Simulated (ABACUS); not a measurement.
## SnTe: band-structure run (part 2 of 2)

Continued. System: SnTe (2 atoms in the cell). Method: Kohn-Sham DFT of a periodic cell, AM05, GBRV ultrasoft 1.5 PBEsol, no spin polarisation (ABACUS 3.10.1); cutoff 544.23 eV, 6×6×6 k-mesh, fermi-dirac of 0.05 eV. The structure derives from an entry of the Crystallography Open Database.

Geometry of the input (Å; fractional positions):
```
0.0000  3.1509  3.1509
3.1509  0.0000  3.1509
3.1509  3.1509  0.0000
Te 0.5000  0.5000  0.5000
Sn 0.0000  0.0000  0.0000
```

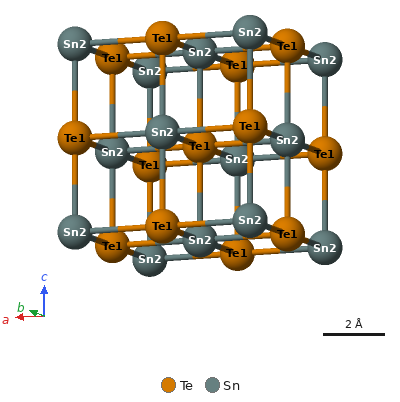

**Figure 1.** The structure (ball-and-stick view of the cell 4 times as large as that of the calculation, set on its symmetry axes, seen at an oblique angle; atoms are numbered from 1 in the order of the input).

## Output, continued
```
 -------------------------------------------
                                 init_chg = atomic

 PW ALGORITHM --------------- ION=   1  ELEC=   1--------------------------------

 Density error is 0.709414457776
                          Error Threshold = 0.01
----------------------------------------------------------
     Energy           Rydberg                 eV
----------------------------------------------------------
 E_KohnSham     -184.8947491461      -2515.6221186678
 E_Harris       -194.7969116238      -2650.3479508856
 E_Fermi        0.6499584804         8.8431387971
----------------------------------------------------------

 PW ALGORITHM --------------- ION=   1  ELEC=   2--------------------------------

 Density error is 0.081016490234
                          Error Threshold = 0.00354707228888
----------------------------------------------------------
     Energy           Rydberg                 eV
----------------------------------------------------------
 E_KohnSham     -185.1231882922      -2518.7301927015
 E_Harris       -182.9673807102      -2489.3989257946
 E_Fermi        0.6006906753         8.1728159202
----------------------------------------------------------

 PW ALGORITHM --------------- ION=   1  ELEC=   3--------------------------------

 Density error is 0.00157220332647
                          Error Threshold = 0.00040508245117
----------------------------------------------------------
     Energy           Rydberg                 eV
----------------------------------------------------------
 E_KohnSham     -185.1401315875      -2518.9607180597
 E_Harris       -185.3613433145      -2521.9704580115
 E_Fermi        0.6027919556         8.2014053049
----------------------------------------------------------

 PW ALGORITHM --------------- ION=   1  ELEC=   4--------------------------------

 Density error is 9.07316387743e-05
                          Error Threshold = 7.86101663237e-06
----------------------------------------------------------
     Energy           Rydberg                 eV
----------------------------------------------------------
 E_KohnSham     -185.1403577014      -2518.9637944966
 E_Harris       -185.1606448140      -2519.2398148243
 E_Fermi        0.6000528010         8.1641371947
----------------------------------------------------------

 PW ALGORITHM --------------- ION=   1  ELEC=   5--------------------------------

 Density error is 1.60870350342e-06
                          Error Threshold = 4.53658193872e-07
----------------------------------------------------------
     Energy           Rydberg                 eV
----------------------------------------------------------
 E_KohnSham     -185.1403795427      -2518.9640916637
 E_Harris       -185.1417728148      -2518.9830481025
 E_Fermi        0.5991796213         8.1522569751
----------------------------------------------------------

 PW ALGORITHM --------------- ION=   1  ELEC=   6--------------------------------

 Density error is 6.23142986778e-08
                          Error Threshold = 8.04351751711e-09
----------------------------------------------------------
     Energy           Rydberg                 eV
----------------------------------------------------------
 E_KohnSham     -185.1403807291      -2518.9641078054
 E_Harris       -185.1413119466      -2518.9767776697
 E_Fermi        0.5990568450         8.1505865185
----------------------------------------------------------

 PW ALGORITHM --------------- ION=   1  ELEC=   7--------------------------------

 Density error is 5.35404355823e-09
                          Error Threshold = 3.11571493389e-10
----------------------------------------------------------
     Energy           Rydberg                 eV
----------------------------------------------------------
 E_KohnSham     -185.1403807577      -2518.9641081939
 E_KS(sigma->0) -185.1403149153      -2518.9632123631
 E_Harris       -185.1403725824      -2518.9639969632
 E_band         -8.1229820766        -110.5188409932
 E_one_elec     -71.1582553266       -968.1577321808
 E_Hartree      47.3472163838        644.1919272593
 E_xc           -56.6338686188       -770.5433129997
 E_Ewald        -104.6953415114      -1424.4531986110
 E_entropy(-TS) -0.0001316847        -0.0017916617
 E_descf        0.0000000000         0.0000000000
 E_exx          0.0000000000         0.0000000000
 E_Fermi        0.5990207423         8.1500953160
----------------------------------------------------------

 charge density convergence is achieved
 final etot is -2518.9641082 eV
 EFERMI = 8.150095316 eV
The vacuum level is 22.561700628 eV

 STATE ENERGY(eV) AND OCCUPATIONS    NSPIN == 1
 1/4 kpoint (Cartesian) = 0.0000 0.0000 0.0000 (1807 pws)
       1       -13.7198     0.00925926
       2       -13.7198     0.00925926
       3       -13.7145     0.00925926
       4       -13.7145     0.00925926
       5       -13.7145     0.00925926
       6       -4.71210     0.00925926
       7        3.37840     0.00925926
       8        5.98929     0.00925926
       9        5.98929     0.00925926
      10        5.98929     0.00925926
      11        11.5549    2.47285e-32
      12        11.5549    2.47285e-32
      13        11.5549    2.47285e-32
      14        12.8168    2.70179e-43
      15        12.8168    2.70179e-43
      16        12.8168    2.70179e-43
      17        14.9511    7.82663e-62
      18        14.9511    7.82663e-62
      19        15.1570    1.27335e-63
      20        16.0253    3.65803e-71

 2/4 kpoint (Cartesian) = 0.026448 0.026448 0.026448 (1820 pws)
       1       -13.7208      0.0740741
       2       -13.7208      0.0740741
       3       -13.7141      0.0740741
       4       -13.7129      0.0740741
       5       -13.7129      0.0740741
       6       -4.48112      0.0740741
       7        2.27809      0.0740741
       8        6.02804      0.0740741
       9        6.02804      0.0740741
      10        6.70823      0.0740741
      11        10.4311    1.14148e-21
      12        10.4311    1.14148e-21
      13        10.4946    3.20375e-22
      14        12.8989    4.19077e-43
      15        13.4069    1.62053e-47
      16        13.4069    1.62053e-47
      17        16.6313    1.59684e-75
      18        16.6313    1.59684e-75
      19        16.8989    7.55225e-78
      20        17.4381    1.56853e-82

 3/4 kpoint (Cartesian) = 0.052896 0.052896 0.052896 (1820 pws)
       1       -13.7233      0.0740741
       2       -13.7233      0.0740741
       3       -13.7133      0.0740741
       4       -13.7092      0.0740741
       5       -13.7092      0.0740741
       6       -3.88023      0.0740741
       7       0.610434      0.0740741
       8        6.17872      0.0740741
       9        6.17872      0.0740741
      10        7.48478      0.0740740
      11        9.03321    1.58124e-09
      12        9.03321    1.58124e-09
      13        9.12257    2.64788e-10
      14        14.0507    4.14221e-53
      15        15.0030    2.21798e-61
      16        15.0030    2.21798e-61
      17        18.8128        0.00000
      18        19.7073        0.00000
      19        19.7073        0.00000
      20        20.6414        0.00000

 4/4 kpoint (Cartesian) = 0.079344 0.079344 0.079344 (1802 pws)
       1       -13.7246      0.0370370
       2       -13.7246      0.0370370
       3       -13.7128      0.0370370
       4       -13.7072      0.0370370
       5       -13.7072      0.0370370
       6       -3.43425      0.0370370
       7      -0.241122      0.0370370
       8        6.31942      0.0370370
       9        6.31942      0.0370370
      10        8.07214      0.0306010
      11        8.23046     0.00618422
      12        8.43033    0.000135815
      13        8.43033    0.000135815
      14        16.0012    2.36951e-70
      15        16.9105    2.99846e-78
      16        17.0480    1.91623e-79
      17        17.0480    1.91623e-79
      18        17.9735    1.75250e-87
      19        17.9735    1.75250e-87
      20        23.1320        0.00000

------------------------------------------------------------------------------------------
 TOTAL-FORCE (eV/Angstrom)
------------------------------------------------------------------------------------------
                       Te1         0.0000000000         0.0000000000         0.0000000000
                       Sn1         0.0000000000         0.0000000000         0.0000000000
------------------------------------------------------------------------------------------

----------------------------------------------------------------
 TOTAL-STRESS (KBAR)
----------------------------------------------------------------
        -2.0321053725         0.0000000000         0.0000000000
        -0.0000000000        -2.0321053725        -0.0000000000
         0.0000000000        -0.0000000000        -2.0321053725
----------------------------------------------------------------
 TOTAL-PRESSURE: -2.032105 KBAR

 --------------------------------------------
 !FINAL_ETOT_IS -2518.9641081939321339 eV
 --------------------------------------------
```

## Standard output
```
ABACUS
v3.10.1

               Atomic-orbital Based Ab-initio Computation at UStc

 dft_functional readin is: GGA_X_AM05+GGA_C_AM05
 dft_functional in pseudopot file is: PBEsol
 Please make sure this is what you need
 dft_functional readin is: GGA_X_AM05+GGA_C_AM05
 dft_functional in pseudopot file is: PBEsol
 Please make sure this is what you need

%%%%%%%%%%%%%%%%%%%%%%%%%%%%%%%%%%%%%%%%%%%%%%%%%%%%%%%%%%%%%%%%%%%%%%%%%%%%%%%%%%%%%%%%%%%%%%%%%%%%%%%%%
 Warning: the number of valence electrons in pseudopotential > 4 for Sn: [Kr] 4d10 5s2 5p2
 Pseudopotentials with additional electrons can yield (more) accurate outcomes, but may be less efficient.
 If you're confident that your chosen pseudopotential is appropriate, you can safely ignore this warning.
%%%%%%%%%%%%%%%%%%%%%%%%%%%%%%%%%%%%%%%%%%%%%%%%%%%%%%%%%%%%%%%%%%%%%%%%%%%%%%%%%%%%%%%%%%%%%%%%%%%%%%%%%

 UNIFORM GRID DIM        : 36 * 36 * 36
 UNIFORM GRID DIM(BIG)   : 48 * 48 * 48
 UNIFORM GRID DIM(DENSE) : 48 * 48 * 48
func,idGGA_X_AM05 120
func,idGGA_C_AM05 135
 ---------------------------------------------------------
 Self-consistent calculations for electrons
 ---------------------------------------------------------
 SPIN    KPOINTS         PROCESSORS  THREADS
 1       16              4           4
 ---------------------------------------------------------
 Use plane wave basis
 ---------------------------------------------------------
 ELEMENT NATOM       XC
 Te      1
 Sn      1
 ---------------------------------------------------------
 Initial plane wave basis and FFT box
 ---------------------------------------------------------
 -------------------------------------------
 SELF-CONSISTENT :
 -------------------------------------------
 START CHARGE      : atomic
 ITER       ETOT/eV          EDIFF/eV         DRHO
 DA1     -2.51562212e+03   0.00000000e+00   7.0941e-01
 DA2     -2.51873019e+03  -3.10807403e+00   8.1016e-02
 DA3     -2.51896072e+03  -2.30525358e-01   1.5722e-03
 DA4     -2.51896379e+03  -3.07643693e-03   9.0732e-05
 DA5     -2.51896409e+03  -2.97167105e-04   1.6087e-06
 DA6     -2.51896411e+03  -1.61416845e-05   6.2314e-08
 DA7     -2.51896411e+03  -3.88527820e-07   5.3540e-09
----------------------------------------------------------------
 TOTAL-STRESS (KBAR)
----------------------------------------------------------------
        -2.0321053725         0.0000000000         0.0000000000
        -0.0000000000        -2.0321053725        -0.0000000000
         0.0000000000        -0.0000000000        -2.0321053725
----------------------------------------------------------------
 TOTAL-PRESSURE: -2.032105 KBAR
```
